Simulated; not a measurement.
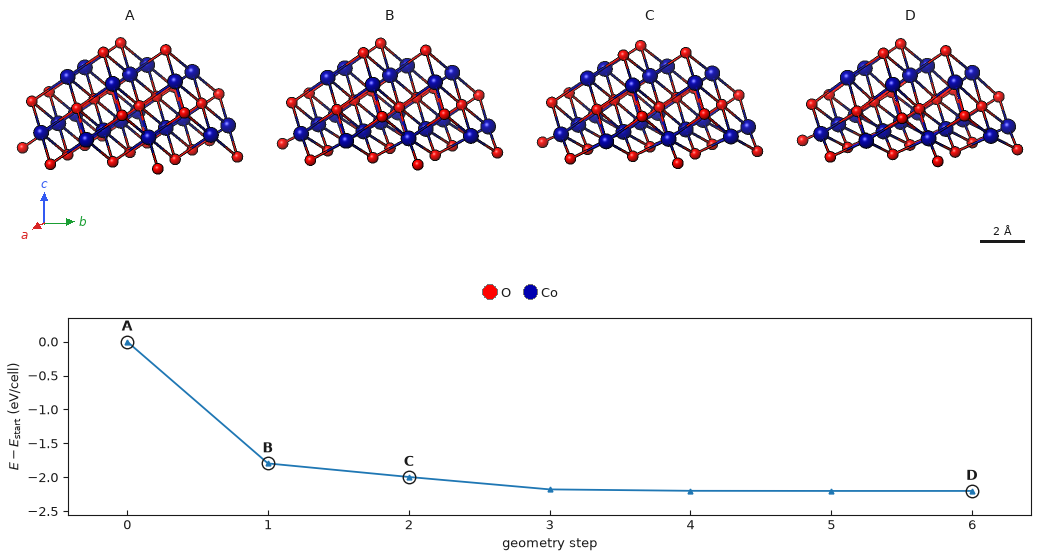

Frames of a relaxation of a slab of composition Co₅O₆ (cut from the Fm-3m phase), marked on the history of the run. Style: ball-and-stick. Shown: the atoms within 5.8 Å of the atom that moves most (axes of the 2 × 3 repeat of the cell, outlined in the plane, without the vacuum), from a free direction.

Case: (1 1 1) slab, atoms relaxed. The slab is the (1 1 1) face of CoO.

Level of theory: DFT PBEsol, scalar-relativistic, plane waves, PAW. Settings: plane-wave cutoff 420 eV; k-point mesh 12 × 12 × 1; occupations gaussian; smearing width 0.1 eV; collinear spin; dipole correction; atoms relaxed in a fixed cell; force threshold 0.02 eV/Å; at most 60 steps.

What happens along the run?

The largest moves relative to the structure's centre, 0.34 Å, are those of O atoms. Largest moves by element: O 0.34 Å, Co 0.05 Å. The cell stays as it was. Near-neighbour distances that change, for instance: Co–O 2.083 → 1.885 Å, Co–O 2.083 → 2.139 Å, Co–O 2.083 → 2.037 Å. Among the angles between lasting bonds that change: O–Co–O 90.0° → 102.8°, Co–O–Co 90.0° → 102.8°, O–Co–O 90.0° → 81.9°. The energy falls by 2.201 eV per cell of the calculation in 6 geometry steps. Largest force component: 4.8 eV/Å at the start, 0.0018 eV/Å at the end. The program noted that the starting moments weren't kept. From step 0 to 1: O atoms move most (0.19 Å), energy −1.795 eV per cell of the calculation. From step 1 to 2: O atoms move most (0.11 Å), energy −0.200 eV per cell of the calculation. From step 2 to 6: O atoms move most (0.09 Å), energy −0.206 eV per cell of the calculation.

Cost: the PBEsol relaxation behind this (11 atoms in its input) took 11 min on one thread of Arm Neoverse V1, with a peak memory of 0.85 GiB. The command was `dft run input.yaml --threads 1 --pin off --max-ram 2560MiB --backend cpu --events-out ev --progress --plain --runs-dir out`. The host was shared, and the program was a development build.
